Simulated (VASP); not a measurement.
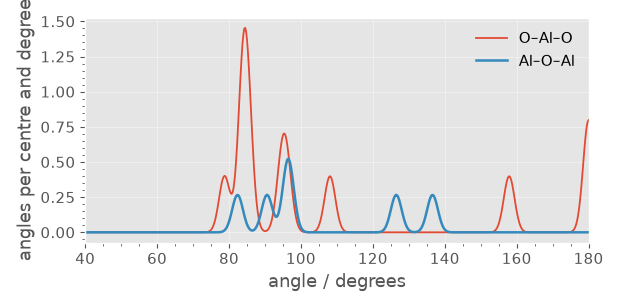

Bond-angle distributions computed from the structure of Al2O3; each angle is a Gaussian of σ = 1.5°. Bonds counted: Al–O up to 2.28 Å. Basis of the simulation: the geometry relaxed with VASP 6.6.1, VASP Kohn-Sham DFT of a periodic cell, RPBE with D3, VASP PAW PBE potentials, recommended.

Give the groups of angles for each curve.

Answer. O–Al–O: 79° (1.5 per centre); 84–85° (6 per centre); 95–96° (3 per centre); 108° (1.5 per centre); 158° (1.5 per centre); 180° (1.5 per centre)
Al–O–Al: 82° (1 per centre); 91° (1 per centre); 96–97° (2 per centre); 127° (1 per centre); 137° (1 per centre)

The structure has space group R-3 (No. 148); other forms of this composition would give other results.

Run time: the RPBE+D3 cell relaxation behind this (10 atoms in its input) took 14 min (wall time) on one MPI rank of AMD EPYC 9R45 (Zen 5). The command was `mpirun -np 1 vasp_std > vasp.out`. The host was shared, so the time is rough.
